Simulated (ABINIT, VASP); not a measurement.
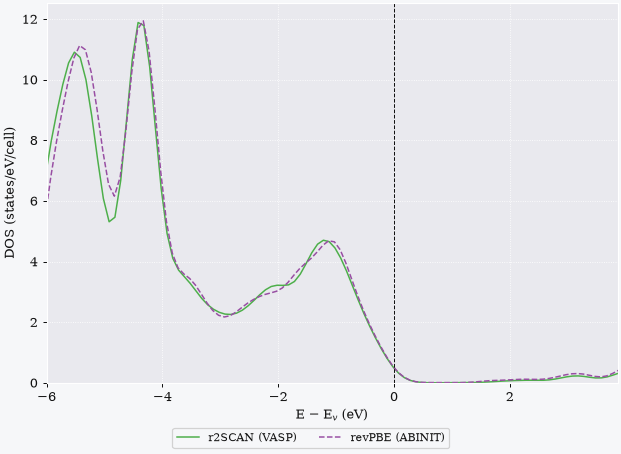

Total densities of states of wurtzite ZnO, space group P6_3mc (No. 186), 4 atoms in the cell (a = 3.249 Å, c = 5.206 Å (hexagonal axes)), by two methods on the same cell. The DOS curves are built from the levels of the k mesh with Gaussians 0.55 eV wide, which also blur the band edges; ripples of that width can come from the mesh. Each is counted from its own valence-band top.

How do the methods compare?

Answer. r2SCAN (VASP) gives a gap of 1.23 eV and revPBE (ABINIT) gives a gap of 0.86 eV.

Settings. r2SCAN (VASP): VASP PAW PBE potentials, release 64 (Zn, O), no spin polarisation, no spin-orbit coupling, 10×10×6 k mesh, 520 eV cutoff, Gaussian smearing of 0.02 eV (VASP). revPBE (ABINIT): JTH PAW PBE v2.0, no spin polarisation, no spin-orbit coupling, 9×9×5 k mesh, 626 eV cutoff, Fermi-Dirac smearing of 0.05 eV (ABINIT 10.8.3 (patched build)).

Gaps are the smallest over all k points computed. The two runs differ in program as well. The cell is at 8 GPa in revPBE (ABINIT) and −0 GPa in r2SCAN (VASP). The PAW data sets were made with another functional. LDA, GGA and most meta-GGA functionals understate gaps.

Wall times: revPBE band structure in ABINIT, 4.7 min on one thread of Arm Neoverse V2. Each time covers all that its run computed. The hosts were shared with other jobs, which can slow a run.
